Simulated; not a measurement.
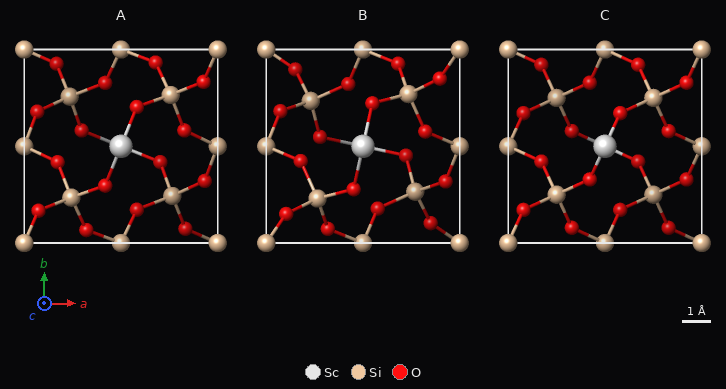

3 geometries from one relaxation of a defect cell of composition ScSi$_{7}$O$_{16}$, in shuffled order. The picture is a ball-and-stick view of the cell of the calculation, seen along the c axis.

Level of theory: DFT PBE, scalar-relativistic, plane waves, PAW. (plane-wave cutoff 420 eV; k-point mesh 2 × 2 × 2; occupations gaussian; smearing width 0.02 eV; mesh shifted by (0.5, 0.5, 0.5); collinear spin; atoms relaxed in a fixed cell; force threshold 0.03 eV/Å; at most 40 steps)

**Order the frames from highest to lowest energy.**

C, A, B. They are steps 0, 2, 6, at +6.883 eV per cell of the calculation, +0.502 eV per cell of the calculation relative to the last. The largest moves, 0.46 Å, are those of O atoms. By element the largest moves are O 0.46 Å, Si 0.24 Å. Sc stays in place. The cell stays as it was. Among the contacts that change: O–Sc 1.626 → 1.954 Å, O–Si 1.626 → 1.610 Å, O–Si 1.626 → 1.637 Å. Bond angles that change, for instance: Sc–O–Si 146.8° → 127.7°, Si–O–Si 146.8° → 156.6°, Si–O–Si 146.8° → 139.7°. The energy falls by 6.883 eV per cell of the calculation in 6 geometry steps. The largest force component goes from 11 to 0.01 eV/Å. The run took 17 s on 8 threads of Arm Neoverse V1 (shared host), peak memory 0.59 GiB.

Limits of the set-up: the periodic images lie only 7.1 Å apart, so the values are limited by the cell's size.
